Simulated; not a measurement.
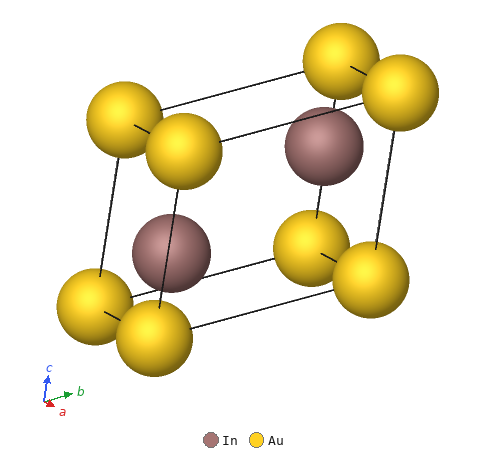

We look at a spheres-only model of the crystal slightly off an axis. One simulation cell is outlined, and atoms on its boundary appear in each equivalent place.

```
CELL_PARAMETERS angstrom
0.00000 3.28476 3.28476
3.28476 0.00000 3.28476
3.28476 3.28476 0.00000
ATOMIC_POSITIONS crystal
In 0.25000 0.25000 0.25000
In 0.75000 0.75000 0.75000
Au 0.00000 0.00000 0.00000
```

Method used: unnamed code, DFT r2SCAN, scalar-relativistic, plane waves, PAW. It ran with an energy cutoff of 500 eV, a 12×12×12 grid in reciprocal space, Gaussian smearing of 0.1 eV, no spin polarisation.

**What net charge does each kind of atom have (Bader)?**

In +0.56 e; Au -1.13 e.

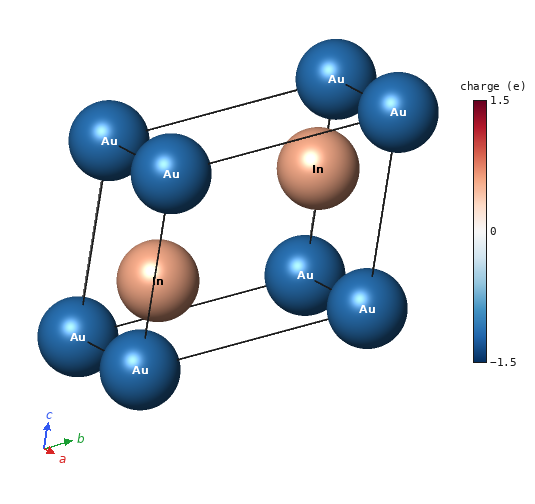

The atoms coloured by those charges.

Starting structure: a structure as deposited in the Crystallography Open Database. Earlier steps of the study may have refined or changed the cell and positions. The program was used for an electronic-structure calculation on it.

Timing: a run of the r2SCAN single point behind this (3 atoms in its input) needed 78 s of wall time on one thread of Arm Neoverse V1, with a peak memory of 0.68 GiB. The host was shared with other jobs. The program was a development build.
